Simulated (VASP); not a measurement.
# Energy of SrHgO2 along an even scaling of the cell

System: SrHgO2 (4 atoms in the cell).
Method: Kohn-Sham DFT of a periodic cell, PBE, VASP PAW PBE potentials, recommended, no spin polarisation (VASP 6.6.1).

The 7 runs differ only in the geometry, by an even scaling of the cell at fixed fractional positions. The structure derives from a Materials Project entry.

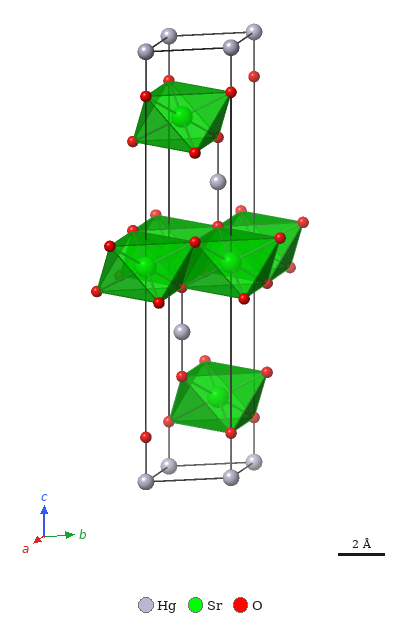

Figure 1. The structure of run 4 (polyhedral view of the cell 3 times as large as that of the calculation, set on its symmetry axes, seen slightly off an axis; polyhedra are completed across the faces of the cell).

**INCAR of run 4**
```
  ALGO = Normal
  EDIFF = 1E-7
  ENCUT = 520
  GGA = PE
  ISIF = 2
  ISMEAR = -1
  LASPH = True
  LCHARG = False
  LREAL = False
  LWAVE = False
  NBANDS = 25
  NELM = 100
  PREC = Accurate
  SIGMA = 0.05
```

**KPOINTS of run 4**
```
k-points
0
Gamma
  8 8 8
```

**POSCAR of run 4**
```
SrHgO2
1.0
    1.9240260904      1.1108369812      6.3751584282
   -1.9240260904      1.1108369812      6.3751584282
    0.0000000000     -2.2216739625      6.3751584282
Hg Sr O
1 1 2
Direct
    0.0000000000      0.0000000000      0.0000000000
    0.5000000000      0.5000000000      0.5000000000
    0.8963205700      0.8963205700      0.8963205700
    0.1036794300      0.1036794300      0.1036794300
```

Command:
```bash
cat potpaw_PBE.64/Hg/POTCAR potpaw_PBE.64/Sr_sv/POTCAR potpaw_PBE.64/O/POTCAR > POTCAR
mpirun -np 1 vasp_std > vasp.out
```

Run 5 has the same physical settings and fractional positions; its lattice vectors (Å) are:
```
   1.936768    1.118194    6.417379
  -1.936768    1.118194    6.417379
   0.000000   -2.236387    6.417379
```

**Results, with one run withheld**

| run | volume per atom (Å³) | free energy per atom, from the lowest run given (meV) | pressure (GPa) | gap on the mesh (eV) |
| --- | --- | --- | --- | --- |
| 1 | 19.212 | 41.07 | 7.77 | 2.60 |
| 2 | 19.621 | 23.66 | 5.66 | 2.49 |
| 3 | 20.029 | 11.36 | 3.77 | 2.40 |
| 4 | 20.438 | 3.63 | 2.08 | 2.30 |
| 5 | 20.847 | ? | ? | ? |
| 6 | 21.256 | 0.00 | −0.78 | 2.13 |
| 7 | 21.665 | 3.27 | −1.99 | 2.05 |

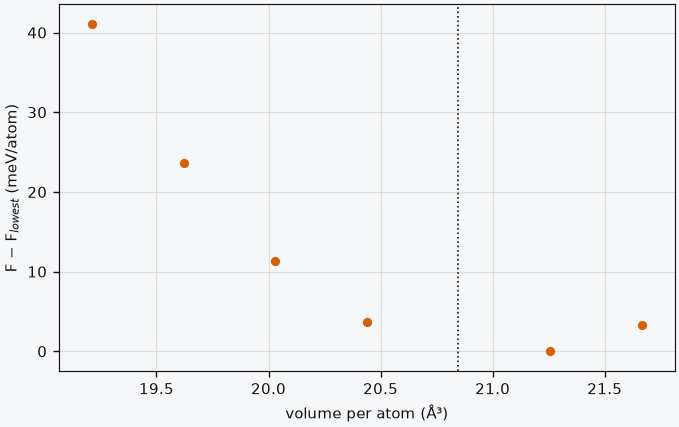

Figure 2. Free energy per atom of the runs given; the dotted line marks run 5.

Estimate the energy of run 5 from the others.

A cubic polynomial in V^(−2/3) (the Birch–Murnaghan form), fitted to the 6 runs given, misses them by at most 0.01 meV per atom. With x = V^(−2/3) − 0.13421 Å⁻², it reads F = 5.1172 + 3680.3 x + 6.142e+05 x² + 1.7124e+06 x³ (meV per atom). At run 5 it gives −0.02 meV per atom, and the run itself gives −0.02. The slope of the fit gives a pressure −dF/dV of 0.69 GPa there, and the run prints 0.57 GPa. The two needn't agree exactly: the fit is approximate, and the printed stress carries an error of its own. The fit has its minimum at 21.048 Å³ per atom, where V d²F/dV² gives 69.7 GPa. Cell shape and fractional positions are held, so this is the stiffness under even scaling; the relaxed bulk modulus wasn't computed. The gap on the mesh goes, without turning, from 2.60 eV in run 1 to 2.05 eV in run 7; run 5 has 2.22 eV. These are gaps of this functional on this mesh, which can miss the band edges; they aren't the measured gap.

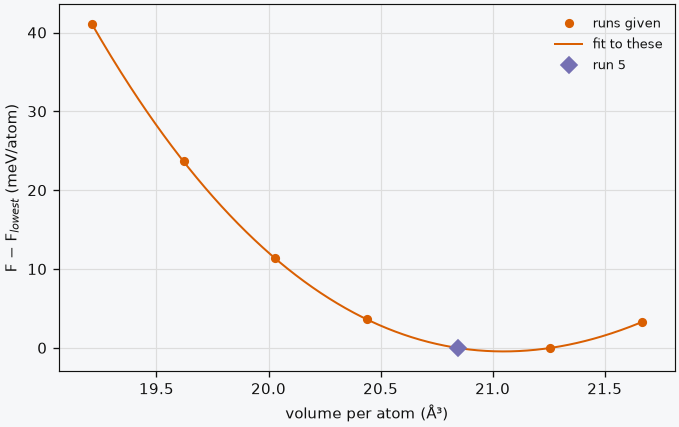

Figure 3. The fit and the withheld run.

**OSZICAR and lines of OUTCAR (run 5)**
```
N       E                     dE             d eps       ncg     rms          rms(c)
DAV:   1     0.245938841604E+03    0.24594E+03   -0.17316E+04  3258   0.127E+03
DAV:   2    -0.653174346703E+01   -0.25247E+03   -0.23591E+03  3782   0.317E+02
DAV:   3    -0.244369507992E+02   -0.17905E+02   -0.17772E+02  5155   0.826E+01
DAV:   4    -0.247381333668E+02   -0.30118E+00   -0.30081E+00  4222   0.882E+00
DAV:   5    -0.247446319700E+02   -0.64986E-02   -0.64969E-02  4495   0.986E-01    0.235E+01
DAV:   6    -0.189342748033E+02    0.58104E+01   -0.19831E+01  4489   0.408E+01    0.208E+01
DAV:   7    -0.186904900390E+02    0.24378E+00   -0.21843E+00  4065   0.983E+00    0.103E+01
DAV:   8    -0.185207121189E+02    0.16978E+00   -0.69369E-01  4146   0.573E+00    0.188E+00
DAV:   9    -0.185099833610E+02    0.10729E-01   -0.98559E-02  4460   0.230E+00    0.782E-01
DAV:  10    -0.185107854087E+02   -0.80205E-03   -0.17521E-02  3970   0.106E+00    0.384E-01
DAV:  11    -0.185111251110E+02   -0.33970E-03   -0.12123E-03  3822   0.304E-01    0.227E-01
DAV:  12    -0.185115417731E+02   -0.41666E-03   -0.77341E-04  3638   0.183E-01    0.469E-02
DAV:  13    -0.185115471593E+02   -0.53862E-05   -0.61916E-05  4111   0.526E-02    0.268E-02
DAV:  14    -0.185115592341E+02   -0.12075E-04   -0.15828E-05  3673   0.224E-02    0.367E-03
DAV:  15    -0.185115606039E+02   -0.13698E-05   -0.16411E-06  4028   0.720E-03    0.399E-03
DAV:  16    -0.185115607469E+02   -0.14294E-06   -0.20169E-07  3341   0.257E-03    0.613E-04
DAV:  17    -0.185115607377E+02    0.91268E-08   -0.22001E-08  2352   0.837E-04
   1 F= -.18511561E+02 E0= -.18511561E+02  d E =-.127918E-10
[... from OUTCAR:]
  free energy    TOTEN  =       -18.51156074 eV
  energy without entropy =      -18.51156074  energy(sigma->0) =      -18.51156074
 E-fermi :   1.2936     XC(G=0):  -9.0061     alpha+bet : -7.7169
  free  energy   TOTEN  =       -18.5115607377 eV
  energy  without entropy=      -18.5115607377  energy(sigma->0) =      -18.51156074
```

Notes: Spin–orbit coupling is left out, which matters for Hg.

Wall-clock times with 4 atoms in the input: PBE single point, 5.5 min; PBE equation of state (6 runs), 4.6 to 7 min each. They ran on one MPI rank of AMD EPYC 9R45 (Zen 5). This isn't a like-for-like benchmark. The hosts were shared with other jobs, which can slow a run.
